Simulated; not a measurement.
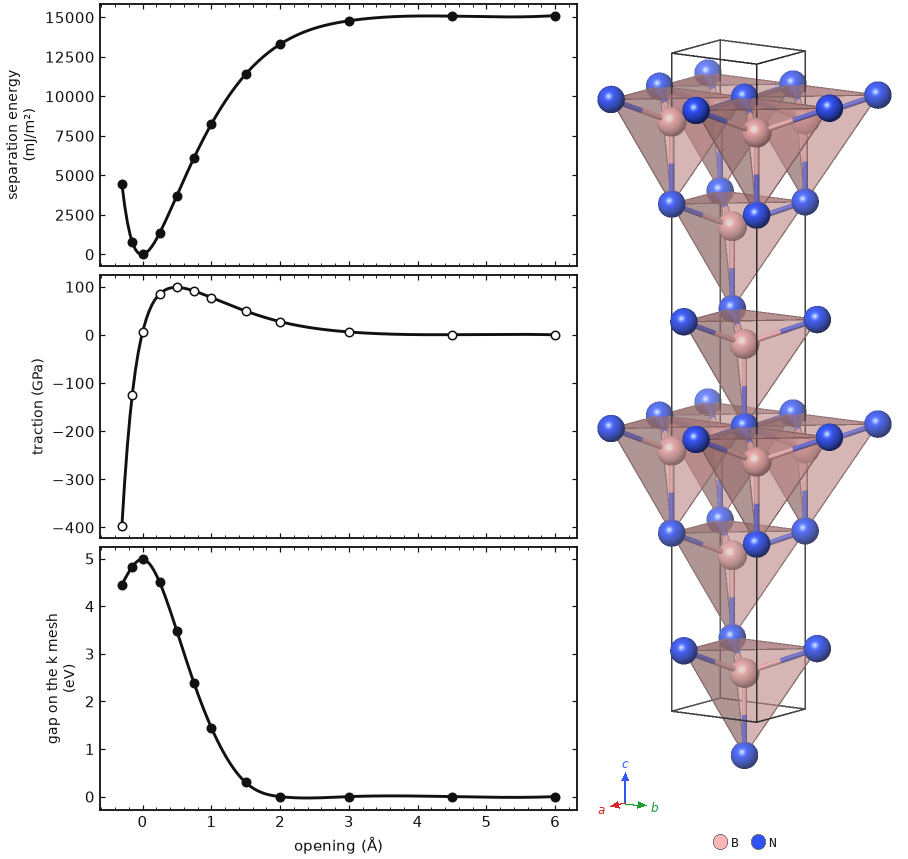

Figure. Separation energy, traction and gap on the k mesh against opening for BN, space group F-43m (No. 216). The cell is drawn beside the plot.

The energy levels off at about 15100 mJ/m², the work of separating the two rigid halves, or 7550 mJ/m² for each new face on average. The energy rises on both sides of the starting structure, which is therefore the lowest of these points. The separation energy is 4459.4 mJ/m² at opening −0.30 Å and 15108.9 mJ/m² at 6.00 Å; the lowest computed point is at opening 0.00 Å (0.0 mJ/m²), in a single well. The traction goes from −397 GPa at opening −0.30 Å to 0 GPa at 6.00 Å, not monotonically, with a high of 99 GPa at 0.50 Å. The gap on the k mesh is closed at 4 of the 12 points and is largest, 4.985 eV, at 0.00 Å.

Method: rigid opening of a crystal across a plane by lengthening cell vector c along the normal, one cut a cell, unrelaxed, by plane-wave density functional theory with PAW datasets, free energies less that of the undisturbed cell; scalar-relativistic. Level: r2SCAN, no spin polarisation.

```tsv
setting	value
wave cutoff	500 eV
k mesh	10×10×2
occupations	Gaussian
smearing width	0.05 eV
k shift	(0, 0, 0) (mesh steps)
start	as given
height of the cut	0 (fraction of cell vector c)
```

Structure:
```
CELL_PARAMETERS angstrom
1.81300 -1.81300 0.00000
1.81300 0.00000 -1.81300
7.25200 7.25200 7.25200
ATOMIC_POSITIONS crystal
B 0.66667 0.66667 0.06247
B 0.00000 0.00000 0.89580
B 0.33333 0.33333 0.22913
B 0.66667 0.66667 0.56247
B 0.00000 0.00000 0.39580
B 0.33333 0.33333 0.72913
N 0.66667 0.66667 0.43747
N 0.00000 0.00000 0.27080
N 0.33333 0.33333 0.60413
N 0.66667 0.66667 0.93747
N 0.00000 0.00000 0.77080
N 0.33333 0.33333 0.10413
```

Caveats: gap closes along the scan on a mesh chosen for the insulator; no spin polarisation, a magnetic state may lie lower; reference crystal is not relaxed.

Timing: 12 of the runs behind this (r2SCAN single point; inputs of 12 atoms) needed 3 to 14 s of wall time each (median 4.8 s), on 2 threads of Intel Xeon 6975P-C (Granite Rapids). Launch command: `dft run input.yaml --threads 2 --pin off --max-ram 5120MiB --backend cpu --events-out ev --progress --plain --runs-dir out`. The hosts were shared with other jobs. The program was a development build.
